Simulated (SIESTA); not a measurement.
**Energy of SnO2 along an even scaling of the cell**

System: SnO2 (Pnnm, 6 atoms in the cell).
Method: Kohn-Sham DFT of a periodic cell, PBEsol, PseudoDojo 0.4 standard, converted to PSML, no spin polarisation (SIESTA 5.4.2).

The 7 runs differ only in the geometry, by an even scaling of the cell at fixed fractional positions. The structure derives from a Materials Project entry.

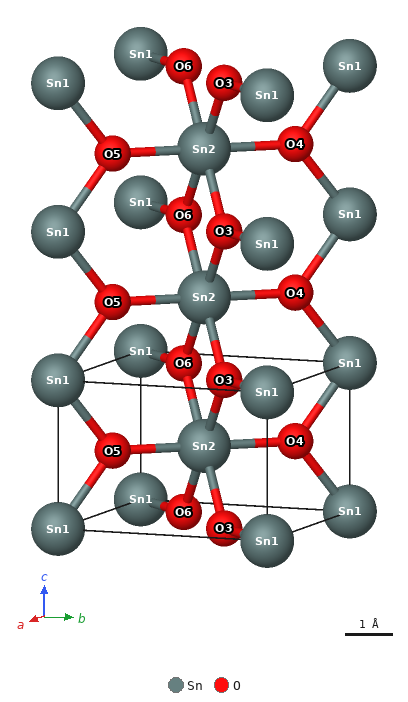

Figure 1. The structure of run 4 (ball-and-stick view of the cell of the calculation, repeated 1 × 1 × 3, seen slightly off an axis; atoms are numbered from 1 in the order of the input). An atom can appear more than once, as a periodic image.

### Input of run 4
```
SystemName                      SnO2
SystemLabel                     SnO2
NumberOfSpecies                 2
NumberOfAtoms                   6
%block ChemicalSpeciesLabel
  1  50 Sn
  2   8 O
%endblock ChemicalSpeciesLabel

LatticeConstant                 1.0 Ang
%block LatticeVectors
     4.7880040000     0.0000000000     0.0000000000
     0.0000000000     4.8665820000     0.0000000000
     0.0000000000     0.0000000000     3.2408980000
%endblock LatticeVectors
AtomicCoordinatesFormat         Fractional
%block AtomicCoordinatesAndAtomicSpecies
     0.0000000000     0.0000000000     0.0000000000  1  Sn
     0.5000000000     0.5000000000     0.5000000000  1  Sn
     0.7081450000     0.6789580000     0.0000000000  2  O
     0.2081450000     0.8210420000     0.5000000000  2  O
     0.7918550000     0.1789580000     0.5000000000  2  O
     0.2918550000     0.3210420000     0.0000000000  2  O
%endblock AtomicCoordinatesAndAtomicSpecies

%block kgrid.MonkhorstPack
    4   0   0  0.0
    0   4   0  0.0
    0   0   6  0.0
%endblock kgrid.MonkhorstPack
XC.Functional                   GGA
XC.Authors                      PBEsol
PAO.BasisSize                   DZP
PAO.EnergyShift                 0.003 Ry
Mesh.Cutoff                     800 Ry
OccupationFunction              FD
ElectronicTemperature           0.05 eV
MaxSCFIterations                120
SCF.MustConverge                false
SCF.Mixer.Method                Pulay
SCF.Mixer.Weight                0.25
SCF.Mixer.History               8
SCF.DM.Tolerance                5.0e-05
SCF.H.Tolerance                 1.0e-03 eV
WriteForces                     true
Charge.Mulliken                 end
%block PAO.Basis
  Sn 4
  n=5 0 2
    6.406 0.000
  n=5 1 2
    8.599 0.000
  n=4 2 2
    3.767 0.000
  n=5 2 1
    8.599
%endblock PAO.Basis
```

Command:
```bash
siesta < SnO2.fdf > SnO2.out 2>&1
```

Lattice vectors (Å) and fractional positions of run 4:
```
   4.788004    0.000000    0.000000
   0.000000    4.866582    0.000000
   0.000000    0.000000    3.240898
Sn  0.000000  0.000000  0.000000
Sn  0.500000  0.500000  0.500000
O   0.708145  0.678958  0.000000
O   0.208145  0.821042  0.500000
O   0.791855  0.178958  0.500000
O   0.291855  0.321042  0.000000
```

Run 3 differs from it as follows:
```diff
-     4.7880040000     0.0000000000     0.0000000000
-     0.0000000000     4.8665820000     0.0000000000
-     0.0000000000     0.0000000000     3.2408980000
+     4.7558687767     0.0000000000     0.0000000000
+     0.0000000000     4.8339193917     0.0000000000
+     0.0000000000     0.0000000000     3.2191463513
```

### Results, with one run withheld

```csv
run,volume per atom (Å³),"free energy per atom, from the lowest run given (meV)",pressure (GPa),gap on the mesh (eV)
1,11.831,25.52,12.48,1.12
2,12.083,9.99,7.44,0.90
3,12.334,?,?,?
4,12.586,0.00,−0.80,0.56
5,12.838,4.07,−4.26,0.46
6,13.090,13.15,−7.25,0.37
7,13.341,26.73,−9.98,0.30
```

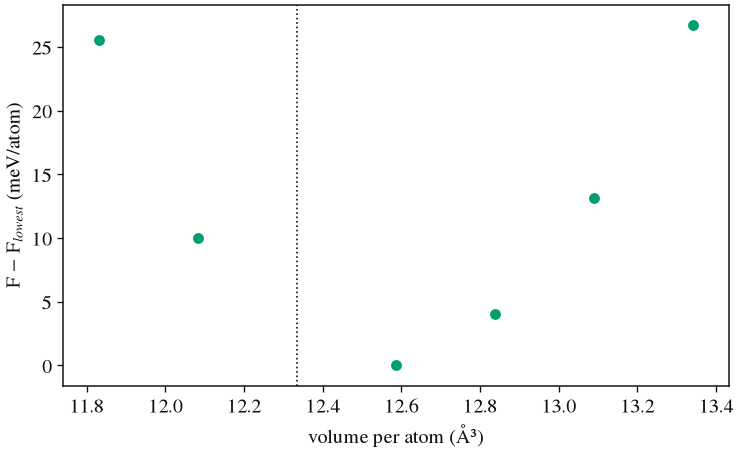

Figure 2. Free energy per atom of the runs given; the dotted line marks run 3.

What should run 3 give?

A cubic polynomial in V^(−2/3) (the Birch–Murnaghan form), fitted to the 6 runs given, misses them by at most 0.03 meV per atom. With x = V^(−2/3) − 0.18459 Å⁻², it reads F = 0.16882 − 721.73 x + 4.751e+05 x² + 1.2993e+06 x³ (meV per atom). At run 3 it gives 1.78 meV per atom, and the run itself gives 1.76. The slope of the fit gives a pressure −dF/dV of 3.09 GPa there, and the run prints 3.13 GPa. The fit has its minimum at 12.532 Å³ per atom, where V d²F/dV² gives 187 GPa. Cell shape and fractional positions are held, so this is the stiffness under even scaling; the relaxed bulk modulus wasn't computed. The gap on the mesh goes, without turning, from 1.12 eV in run 1 to 0.30 eV in run 7; run 3 has 0.71 eV. These are gaps of this functional on this mesh, which can miss the band edges; they aren't the measured gap.

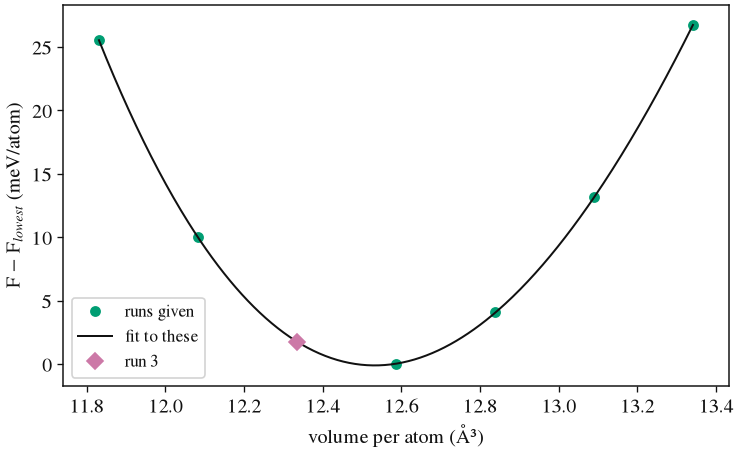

Figure 3. The fit and the withheld run.

### Some lines of the output (run 3)
```
[...]
outcell: Cell volume (Ang**3)        :     74.0065
stepf: Fermi-Dirac step function
siesta: Etot    =     -6064.502459
siesta: FreeEng =     -6064.502459
        iscf     Eharris(eV)        E_KS(eV)     FreeEng(eV)     dDmax    Ef(eV) dHmax(eV)
siesta: E_KS(eV) =            -6072.6619
siesta: E_KS - E_eggbox =     -6072.6619
siesta: Etot    =     -6072.661895
siesta: FreeEng =     -6072.661913
siesta:         Fermi =      -6.785364
siesta: Cell volume =         74.006521 Ang**3
    Orbital volume contribution        =           4.042863 eV
```

Notes: Points of doubt noted for this run: mulliken charges of long orbitals. With a small basis of atomic orbitals these values can differ much from converged plane-wave results.

Cost: 7 timed runs behind this (PBEsol single point; inputs of 6 atoms) needed 2 to 2.4 min of wall time each (median 2.2 min), on one thread of Arm Neoverse V2. The hosts were shared with other jobs, which can slow a run.
